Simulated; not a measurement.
Start from this file.

```
CELL_PARAMETERS angstrom
5.11500 0.00000 0.00000
0.00000 5.11500 0.00000
0.00000 0.00000 5.21730
ATOMIC_POSITIONS crystal
O 0.75000 0.25000 0.25000
O 0.25000 0.75000 0.25000
O 0.25000 0.25000 0.75000
Hf 0.00000 0.00000 0.00000
O 0.25000 0.25000 0.25000
O 0.75000 0.75000 0.75000
Hf 0.50000 0.50000 0.00000
O 0.75000 0.75000 0.25000
Hf 0.50000 0.00000 0.50000
O 0.75000 0.25000 0.75000
Hf 0.00000 0.50000 0.50000
O 0.25000 0.75000 0.75000
```

### Characterise the structure given above.

The formula is HfO2. Strictly the space group is I4/mmm (No. 139, within 0.01 Å). It is a distorted form of a face-centred cubic structure, space group Fm-3m (No. 225) within 0.25 Å: fluorite (CaF₂ type). Content of the cell: 4 Hf, 8 O (Z = 4). Each O has four Hf in a tetrahedral arrangement at 2.23 Å. Hf is surrounded by eight O in a cubic arrangement at 2.23 Å. Some metal-metal contacts may not be counted. The bonds build a three-dimensional framework.

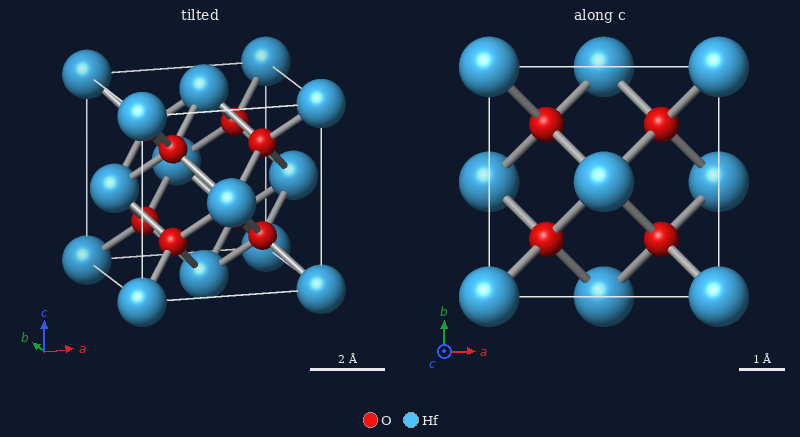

Shown here is a ball-and-stick view of the crystal, taken slightly off an axis and along the c axis. The drawn cell (a repeat of the simulation cell) is outlined; an atom on or near a face, edge or corner is repeated at each equivalent position. Colours: hafnium blue, oxygen red.

The model was built from a structure as deposited in the Crystallography Open Database. The cell was then strained or its atoms displaced on purpose. The program was used for an electronic-structure calculation on it.

At this level of theory the cell isn't at rest (stretched, at -7 GPa), so its distances can differ from those at equilibrium, the more so the softer the solid.

The run behind this (3 atoms in its input) took 5.2 s of wall time on one thread of Intel Xeon Platinum 8375C (Ice Lake), with a peak memory of 0.44 GiB. The command was `dft run input.yaml --threads 1 --pin off --max-ram 4096MiB --backend cpu --events-out ev --progress --plain --runs-dir out`. The host was shared with other jobs. The program was a development build.
